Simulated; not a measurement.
Run report: In₁₆P₄₇, single-point calculation (part 3 of 3)

The same run, continued: In₁₆P₄₇ (defect cell, 63 atoms in the cell); DFT PBE, scalar-relativistic, plane waves, PAW, spin-polarised; cutoff 420 eV, 3×3×3 k-mesh, Gaussian smearing of 0.05 eV, collinear spins. The structure derives from an entry of the Crystallography Open Database.

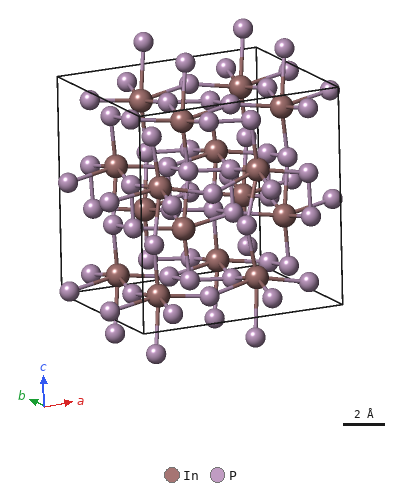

The input geometry (ball-and-stick view of the cell of the calculation, seen slightly off an axis; bonded neighbours outside the cell are drawn too). An atom can appear more than once, as a periodic image.

Output, continued:
```
  k-point 0 ↑: bands = ["-6.3212", "-6.2922", "-6.2720", "-6.2349", "-6.2223", "-6.2026", "-6.2005", "-6.1893", "-6.1728", "-6.1699", ... 75 levels left out ..., "-4.9549", "-4.9449", "-4.7584", "-4.1099", "-4.0619", "-4.0306", "-3.9125", "-3.8227", "-3.7661", "-3.5387", "-3.5289", "-3.4546", "-3.3869", "-3.3172", "-3.0778", "-3.0230", "-3.0012", "-2.9007", "-2.4245", "-1.5616", "-1.4268", "-1.4184", "-1.1700", "-1.1115", "-0.4281", "-0.3979", "-0.3937", "-0.3836", "-0.3174",
      "-0.3014", "-0.2587", "-0.1247", "-0.0581", "-0.0054", "0.2869", "0.4832", "0.5033", "0.5567", "0.5773", "0.6769", "0.6976", "0.6981", "1.1351", "1.3107", "1.7192", "2.4053", "2.7868", "2.8537", "2.8584", "2.8899", "2.8973", "2.9369", "2.9484", "2.9667", "3.1779", "3.2114", "3.2350", "3.2438", "3.2933", "3.3401", "3.3743", "3.4354", "3.4996", "3.5453", "3.5766", "3.6203", "3.6391", "3.6591", "3.7237",
      "3.8144", "3.8602", "4.1633", "4.3293", "4.4335", "4.4867", "4.6035", "4.6974", "4.7343", "4.7452", "4.7930", "4.8505", "4.9358", "4.9658", "5.0250", "5.0717", "5.1345", "5.1536", "5.1662", "5.2312", "5.2880", "5.3271", "5.3857", "5.4970", "5.5192", "5.5439", "5.6875", "5.7634", "5.7681", "5.7784", "5.7902", "5.8330", "5.8955", "5.9130", "5.9765", "6.1836", "6.2463", "6.3269", "6.4596", "6.4613",
      "6.6338", "6.6351", "6.8128", "6.9031", "6.9716", "7.0097", "7.0644", "7.0946", "7.2249", "7.2545", "7.2844", "7.2924", "7.3201", "7.4190", "7.4209", "7.5580", "7.5937", "7.6047", "7.7196", "7.8280", "7.8954", "8.0618", "8.1221", "8.2631", "8.3343", "8.3552", "8.3601", "8.4034", "8.5833", "8.7167", "8.8046", "8.8297", "9.4557", "9.5403", "9.6632", "9.7321", "9.7642", "9.7878", "9.8704", "9.9124",
      "9.9995", "10.0478", "10.1141", "10.3278", "10.3302", "10.4464", "10.4840", "10.5198", "10.5658", "10.6829", "10.6893", "10.7616", "10.7841", "10.8030", "10.8315", "10.8782", "10.8849", "10.9782", "10.9935", "11.0993", "11.1028", "11.2594", "11.4493", "11.4725", "11.5305", "11.5913", "11.6435", "11.6866", "11.7387", "11.7693", "11.7856", "11.8521", "11.8544", "11.8583", "11.9413", "12.0083", "12.0869", "12.1137", "12.2464", "12.3022",
      "12.3389", "12.3885", "12.7412", "12.7962", "12.9773", "12.9824", "13.0871", "13.0932", "13.1604", "13.1716", "13.2021"]
  k-point 1 ↑: bands = ["-6.3220", "-6.2912", "-6.2674", "-6.2333", "-6.2213", "-6.2015", "-6.1991", "-6.1886", "-6.1743", "-6.1699", ... 75 levels left out ..., "-5.0457", "-4.9079", "-4.8089", "-4.0267", "-3.9904", "-3.9015", "-3.8894", "-3.7781", "-3.7167", "-3.5738", "-3.5045", "-3.4469", "-3.3625", "-3.3107", "-3.2035", "-3.1098", "-3.0357", "-2.9903", "-2.4357", "-1.4277", "-1.3010", "-1.1918", "-1.1648", "-0.9489", "-0.6990", "-0.6317", "-0.4785", "-0.4005", "-0.3449",
      "-0.3282", "-0.2950", "-0.2416", "-0.1309", "-0.0095", "0.2299", "0.2994", "0.4099", "0.5741", "0.6497", "0.6812", "0.6995", "0.7994", "1.4448", "1.6290", "2.0108", "2.1758", "2.3547", "2.5504", "2.6945", "2.8816", "2.9306", "2.9694", "3.0140", "3.0476", "3.0788", "3.1464", "3.2722", "3.3200", "3.3674", "3.4404", "3.4783", "3.5573", "3.6266", "3.6683", "3.6877", "3.7366", "3.7470", "3.7763", "3.8757",
      "3.8990", "4.0485", "4.0733", "4.1173", "4.2944", "4.3681", "4.5715", "4.6665", "4.7061", "4.7409", "4.7946", "4.8171", "4.8738", "4.9192", "4.9500", "5.0071", "5.0927", "5.1898", "5.2425", "5.2802", "5.3729", "5.4048", "5.4894", "5.5242", "5.5586", "5.6180", "5.6349", "5.6760", "5.7044", "5.7513", "5.7956", "5.8471", "5.8777", "5.9360", "6.1080", "6.1510", "6.2779", "6.3453", "6.4693", "6.5694",
      "6.5932", "6.6391", "6.7399", "6.7739", "6.8742", "6.9034", "6.9919", "7.0572", "7.1239", "7.1373", "7.1771", "7.2055", "7.2479", "7.3086", "7.3449", "7.4100", "7.4926", "7.5377", "7.6560", "7.7114", "7.7802", "7.8727", "7.9080", "7.9989", "8.1000", "8.1748", "8.2837", "8.3953", "8.7552", "9.0728", "9.1514", "9.2017", "9.4669", "9.6277", "9.7519", "9.8352", "9.9057", "9.9301", "10.0418", "10.0955",
      "10.1327", "10.2143", "10.2736", "10.3192", "10.4513", "10.5817", "10.6691", "10.7037", "10.7268", "10.8098", "10.8295", "10.9152", "10.9608", "11.0016", "11.0255", "11.0579", "11.1303", "11.1552", "11.1749", "11.2109", "11.2912", "11.3609", "11.4588", "11.5179", "11.5422", "11.5776", "11.6266", "11.6689", "11.7148", "11.7359", "11.7703", "11.8050", "11.8451", "11.9108", "11.9877", "12.0526", "12.1042", "12.1275", "12.2211", "12.2751",
      "12.3369", "12.4657", "12.5092", "12.5826", "12.5975", "12.6492", "12.7018", "12.7509", "12.8238", "12.8669", "12.9066"]
  k-point 2 ↑: bands = ["-6.3210", "-6.2915", "-6.2728", "-6.2351", "-6.2230", "-6.2041", "-6.1931", "-6.1849", "-6.1755", "-6.1708", ... 75 levels left out ..., "-5.0439", "-4.9102", "-4.8124", "-4.0238", "-4.0176", "-3.8937", "-3.8618", "-3.7634", "-3.7472", "-3.6008", "-3.5220", "-3.4214", "-3.3529", "-3.3319", "-3.1591", "-3.1107", "-3.0524", "-2.9409", "-2.4784", "-1.4558", "-1.3028", "-1.1839", "-1.1218", "-0.9695", "-0.6818", "-0.6203", "-0.4632", "-0.4034", "-0.3542",
      "-0.3381", "-0.2883", "-0.2421", "-0.1467", "-0.0263", "0.2069", "0.3841", "0.3939", "0.6014", "0.6034", "0.6672", "0.7056", "0.7382", "1.4364", "1.6161", "2.0007", "2.1449", "2.3665", "2.5443", "2.8162", "2.9370", "2.9596", "2.9683", "2.9945", "3.0354", "3.0638", "3.1715", "3.2342", "3.3581", "3.3602", "3.4476", "3.4600", "3.5980", "3.6226", "3.6533", "3.6995", "3.7338", "3.7593", "3.8495", "3.9014",
      "3.9430", "4.0301", "4.0598", "4.1088", "4.3070", "4.4139", "4.4387", "4.6828", "4.7228", "4.7760", "4.7848", "4.8017", "4.8365", "4.9409", "4.9570", "5.0132", "5.0361", "5.1109", "5.2479", "5.2831", "5.3714", "5.3973", "5.4480", "5.5343", "5.5440", "5.6200", "5.6496", "5.6790", "5.7293", "5.7384", "5.7676", "5.8323", "5.8457", "5.9309", "6.0591", "6.1886", "6.1991", "6.3808", "6.5307", "6.5980",
      "6.6377", "6.6396", "6.6756", "6.7054", "6.7863", "6.8602", "7.0102", "7.0353", "7.0991", "7.1395", "7.1403", "7.2179", "7.2218", "7.2762", "7.3939", "7.4667", "7.4721", "7.5769", "7.6295", "7.7808", "7.8132", "7.8295", "7.9150", "8.0563", "8.0792", "8.1080", "8.2967", "8.4264", "8.8184", "9.1078", "9.1144", "9.2622", "9.4593", "9.4771", "9.8344", "9.8400", "9.8889", "9.9685", "10.0809", "10.1504",
      "10.1996", "10.2667", "10.2813", "10.4248", "10.5580", "10.5663", "10.6646", "10.6769", "10.7203", "10.7613", "10.8986", "10.9094", "10.9485", "11.0210", "11.0587", "11.1443", "11.1623", "11.1914", "11.2289", "11.2616", "11.2798", "11.3632", "11.4049", "11.5334", "11.5807", "11.6225", "11.6765", "11.7299", "11.7323", "11.7466", "11.7911", "11.8237", "11.8372", "11.8829", "11.9331", "12.0233", "12.0557", "12.0986", "12.1389", "12.2980",
      "12.3109", "12.4419", "12.4864", "12.5451", "12.5668", "12.6289", "12.6564", "12.6794", "12.7910", "12.8270", "12.8830"]
  k-point 13 ↓: bands = ["-6.3226", "-6.2894", "-6.2640", "-6.2360", "-6.2165", "-6.2016", "-6.1963", "-6.1830", "-6.1691", "-6.1624", ... 75 levels left out ..., "-5.1000", "-5.0699", "-4.9389", "-3.8033", "-3.7867", "-3.7344", "-3.7010", "-3.6951", "-3.6070", "-3.5708", "-3.5006", "-3.4308", "-3.3866", "-3.3615", "-3.3121", "-3.3027", "-3.2010", "-3.1005", "-2.4827", "-1.1766", "-1.0460", "-0.9664", "-0.9425", "-0.8771", "-0.8448", "-0.7108", "-0.6717", "-0.6086", "-0.5260",
      "-0.5028", "-0.3946", "-0.3568", "-0.1779", "-0.0241", "0.0602", "0.1971", "0.2626", "0.3970", "0.5130", "0.6772", "0.7501", "0.8891", "1.8942", "2.2023", "2.3209", "2.4854", "2.4998", "2.5706", "2.6103", "2.7330", "2.8334", "2.9195", "2.9745", "3.0929", "3.1469", "3.1641", "3.2232", "3.2723", "3.3305", "3.3452", "3.3915", "3.4789", "3.5503", "3.6297", "3.7063", "3.8499", "3.8564", "3.9503", "4.0231",
      "4.0649", "4.1165", "4.1396", "4.1990", "4.2902", "4.3642", "4.4158", "4.4617", "4.5195", "4.5430", "4.6458", "4.8159", "4.8580", "4.9176", "4.9279", "4.9715", "5.0309", "5.1187", "5.1846", "5.2066", "5.2325", "5.3922", "5.5024", "5.5413", "5.6145", "5.6708", "5.7301", "5.7734", "5.8153", "5.8408", "5.9573", "5.9823", "6.0348", "6.0841", "6.1710", "6.2228", "6.3150", "6.3937", "6.4561", "6.4791",
      "6.5673", "6.6245", "6.6586", "6.6744", "6.7069", "6.7675", "6.8511", "6.8943", "6.9723", "6.9862", "7.0803", "7.1852", "7.2423", "7.2961", "7.3524", "7.3799", "7.4014", "7.4305", "7.4612", "7.4694", "7.5321", "7.6086", "7.7597", "7.8633", "7.9289", "7.9996", "8.0956", "8.6953", "8.9523", "9.1550", "9.2438", "9.4184", "9.4873", "9.6461", "9.7209", "9.9822", "10.0641", "10.1359", "10.1823", "10.2543",
      "10.3085", "10.3825", "10.4657", "10.5550", "10.6056", "10.6894", "10.7249", "10.8370", "10.8929", "10.9558", "10.9736", "11.0757", "11.1416", "11.1570", "11.1946", "11.2120", "11.2431", "11.2602", "11.2932", "11.3251", "11.3923", "11.4262", "11.4478", "11.5192", "11.5367", "11.5859", "11.6463", "11.6930", "11.7034", "11.7508", "11.8617", "11.9110", "11.9736", "12.0160", "12.1299", "12.1608", "12.2135", "12.2293", "12.2904", "12.3250",
      "12.3352", "12.4109", "12.4579", "12.5158", "12.5452", "12.5951", "12.6542", "12.6979", "12.7710", "12.7931", "12.8427"]
--- Löwdin populations: 63 sites ---
  site symbol       q [e]    m [muB]
     0     In     12.8683     0.0000
     1     In     12.8659     0.0000
     2     In     12.8657     0.0000
     3     In     12.8630     0.0000
     4     In     12.8659     0.0000
     5     In     12.8496     0.0000
     6     In     12.8630     0.0000
     7     In     12.8592     0.0000
     8     In     12.8122    -0.0000
     9     In     12.8666     0.0000
    10     In     12.8318    -0.0000
    11     In     12.8507    -0.0000
    12     In     12.8665     0.0000
    13     In     12.8619     0.0000
    14     In     12.8507    -0.0000
    15     In     12.8613    -0.0000
    16      P      4.9723     0.0000
    17      P      4.9636     0.0000
    18      P      4.9783     0.0000
    19      P      4.9723     0.0000
    20      P      4.9816     0.0000
    21      P      4.9784     0.0000
    22      P      4.9826    -0.0000
    23      P      4.9719     0.0000
    24      P      4.9647     0.0000
    25      P      4.9806     0.0000
    26      P      4.9503     0.0000
    27      P      4.9823    -0.0000
    28      P      4.9771     0.0000
    29      P      4.9831     0.0000
    30      P      4.9705     0.0000
    31      P      4.9721     0.0000
    32      P      4.9823    -0.0000
    33      P      4.9809     0.0000
    34      P      4.9830     0.0000
    35      P      4.9647     0.0000
    36      P      4.9772     0.0000
    37      P      4.9502     0.0000
    38      P      4.9706     0.0000
    39      P      4.9855    -0.0000
    40      P      4.9852     0.0000
    41      P      4.9764     0.0000
    42      P      4.9812     0.0000
    43      P      4.9852     0.0000
    44      P      4.9860    -0.0000
    45      P      4.9813     0.0000
    46      P      4.9853    -0.0000
    47      P      4.9816    -0.0000
    48      P      5.0389    -0.0000
    49      P      4.9890     0.0000
    50      P      4.9932    -0.0000
    51      P      4.9834     0.0000
    52      P      4.9908    -0.0000
    53      P      4.9841    -0.0000
    54      P      4.9850     0.0000
    55      P      4.9815    -0.0000
    56      P      4.9834     0.0000
    57      P      4.9889     0.0000
    58      P      4.9841    -0.0000
    59      P      5.0389    -0.0000
    60      P      4.9908    -0.0000
    61      P      4.9933    -0.0000
    62      P      4.9851     0.0000
  spilling = 0.007108 (of n_electrons = 443.000000)
--- Bader charges: 63 sites ---
  site symbol  charge [e]  shift [e]    m [muB]
     0     In      0.8976     0.0014     0.0000
     1     In      0.8744     0.0007     0.0000
     2     In      0.8972     0.0014     0.0000
     3     In      0.9020     0.0014     0.0000
     4     In      0.8743     0.0007     0.0000
     5     In      0.8999     0.0016     0.0000
     6     In      0.9021     0.0014     0.0000
     7     In      0.9070     0.0015     0.0000
     8     In      0.8687     0.0011     0.0000
     9     In      0.8950     0.0015     0.0000
    10     In      0.8788     0.0017     0.0000
    11     In      0.9002     0.0009     0.0000
    12     In      0.8952     0.0015     0.0000
    13     In      0.8988     0.0014     0.0000
    14     In      0.9003     0.0009     0.0000
    15     In      0.8989     0.0014     0.0000
    16      P     -0.3037     0.0005     0.0000
    17      P     -0.3469     0.0015     0.0000
    18      P     -0.2933     0.0004     0.0000
    19      P     -0.3038     0.0005     0.0000
    20      P     -0.2954     0.0004     0.0000
    21      P     -0.2933     0.0004     0.0000
    22      P     -0.3026     0.0005     0.0000
    23      P     -0.2935     0.0007     0.0000
    24      P     -0.2939     0.0006     0.0000
    25      P     -0.3057     0.0007     0.0000
    26      P     -0.3033     0.0004     0.0000
    27      P     -0.3026     0.0005     0.0000
    28      P     -0.2915     0.0003     0.0000
    29      P     -0.3029     0.0005     0.0000
    30      P     -0.2980     0.0006     0.0000
    31      P     -0.2936     0.0007     0.0000
    32      P     -0.3026     0.0005     0.0000
    33      P     -0.3058     0.0007     0.0000
    34      P     -0.3030     0.0005     0.0000
    35      P     -0.2942     0.0006     0.0000
    36      P     -0.2914     0.0003     0.0000
    37      P     -0.3037     0.0004     0.0000
    38      P     -0.2979     0.0006     0.0000
    39      P     -0.3044     0.0005     0.0000
    40      P     -0.2997     0.0003     0.0000
    41      P     -0.2929     0.0004     0.0000
    42      P     -0.3067     0.0006     0.0000
    43      P     -0.2998     0.0003     0.0000
    44      P     -0.3058     0.0002     0.0000
    45      P     -0.3069     0.0006     0.0000
    46      P     -0.3039     0.0003     0.0000
    47      P     -0.3139     0.0003     0.0000
    48      P     -0.3454     0.0001     0.0000
    49      P     -0.3115     0.0004     0.0000
    50      P     -0.3055     0.0003     0.0000
    51      P     -0.2954     0.0003     0.0000
    52      P     -0.2905     0.0003     0.0000
    53      P     -0.3036     0.0005     0.0000
    54      P     -0.3079     0.0005     0.0000
    55      P     -0.3139     0.0003     0.0000
    56      P     -0.2954     0.0003     0.0000
    57      P     -0.3114     0.0004     0.0000
    58      P     -0.3036     0.0005     0.0000
    59      P     -0.3455     0.0001     0.0000
    60      P     -0.2905     0.0003     0.0000
    61      P     -0.3059     0.0003     0.0000
    62      P     -0.3078     0.0005     0.0000
  estimated error of the sums over rays = 4.5e-4 e
```

Summary:

- outcome: converged
- electrons treated: 443
- free energy: −125086.2614 eV
- Fermi energy: 8.436 eV
- gap on the k-point mesh: none (metallic)
- net moment of the cell: 0.00 μB
- integrated absolute moment: 0.00 μB
- largest force (length of the vector): 0.051 eV/Å
- hardware: 8 threads of Intel Xeon @ 2.50GHz (Skylake/Cascade Lake), 32 GiB of memory available, shared host
- wall time: 8.9 min (CPU time 70 min)
- peak memory: 14 GiB

Warnings of the run: starting moments were lost or changed.
